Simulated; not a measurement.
System: NbPd₃, space group I4/mmm (No. 139).

The given structure:
```yaml
crystal:
  lattice:
    - [-1.93500, 1.93500, 3.98000]
    - [1.93500, -1.93500, 3.98000]
    - [1.93500, 1.93500, -3.98000]
  atoms:
    - { symbol: Nb, position: [0.00000, 0.00000, 0.00000] }
    - { symbol: Pd, position: [0.75000, 0.25000, 0.50000] }
    - { symbol: Pd, position: [0.25000, 0.75000, 0.50000] }
    - { symbol: Pd, position: [0.50000, 0.50000, 0.00000] }
```

One of the inputs:
```
crystal:
  lattice:
    - [-1.9414286186, 1.9414286186, 3.9932226885]
    - [1.9414286186, -1.9414286186, 3.9932226885]
    - [1.9414286186, 1.9414286186, -3.9932226885]
  atoms:
    - { symbol: Nb, position: [0.0, 0.0, 0.0] }
    - { symbol: Pd, position: [0.75, 0.25, 0.5] }
    - { symbol: Pd, position: [0.25, 0.75, 0.5] }
    - { symbol: Pd, position: [0.5, 0.5, 0.0] }
kpoints:
  mp_grid: { grid: [15, 15, 15] }
  band_path:
    path:
      - [0.0, 0.0, 0.0]
      - [0.0, 0.0, 0.5]
      - [0.25, 0.25, 0.25]
      - [0.0, 0.5, 0.0]
      - [0.0, 0.0, 0.0]
      - [0.5, 0.5, -0.5]
      - [0.309092968, 0.690907032, -0.309092968]
      - [-0.309092968, 0.309092968, 0.309092968]
      - [0.0, 0.0, 0.0]
    npoints: 5
scf:
  occupations: { method: fermi_dirac, width: 0.03 }
hamiltonian:
  xc: lda
  pseudopotentials: { kind: all_electron, lapw: { basis_error: 0.0005 } }
output:
  forces: true
  stress: true
  eigenvalues: true
```

Run as:
```bash
dft run input.yaml --threads 1 --pin off --max-ram 4096MiB --backend cpu --events-out ev --progress --plain --runs-dir out
```

Method: periodic Kohn-Sham DFT of a crystal at fixed atoms, scaled to the stated factor times the given cell; pressure positive in compression, energy less spherical unpolarised free atoms. Level: LDA.

```json
{"setting": "method", "value": "all-electron LAPW"}
{"setting": "relativity", "value": "scalar"}
{"setting": "k mesh", "value": "15×15×15"}
{"setting": "occupations", "value": "Fermi–Dirac"}
{"setting": "smearing width", "value": "0.03 eV"}
{"setting": "basis error target", "value": "0.5 (meV/atom)"}
{"setting": "nucleus", "value": "Gaussian"}
```

V(given) is 14.90 Å³/atom.

Describe the result: the energy less free atoms and pressure against V/V(given). The V/V(given) takes the values 0.94, 0.98, 1.01, 1.04.

The energy less free atoms is −7.0840 eV/atom at V/V(given) 0.94 and −7.0702 eV/atom at 1.04; the lowest computed point is at V/V(given) 0.98 (−7.1058 eV/atom). The pressure falls from 11.8 GPa at V/V(given) 0.94 to −12.4 GPa at 1.04, and changes sign near 0.98.

```csv
V/V(given),energy less free atoms (eV/atom),pressure (GPa)
0.94,-7.0840,11.8
0.98,-7.1058,0.4
1.01,-7.0969,-6.6
1.04,-7.0702,-12.4
```

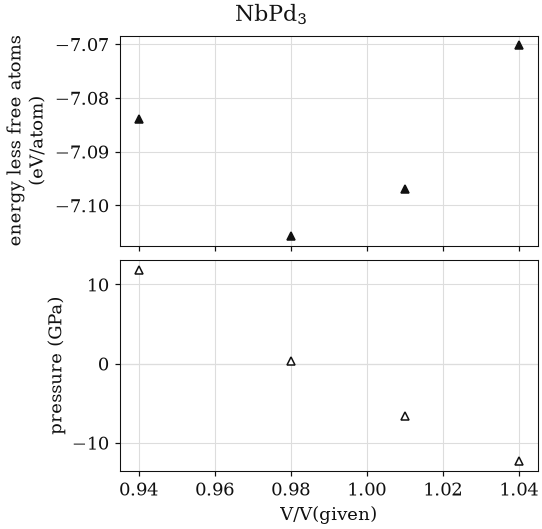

Keep in mind: shape and atomic fractions are frozen while scaling, which makes layered, chain and framework solids too stiff.

Timing: 4 timed runs behind this (inputs of 4 atoms) needed 8 to 9.3 min of wall time each, on one thread of Arm Neoverse V1. The hosts were shared, and the program was a development build.
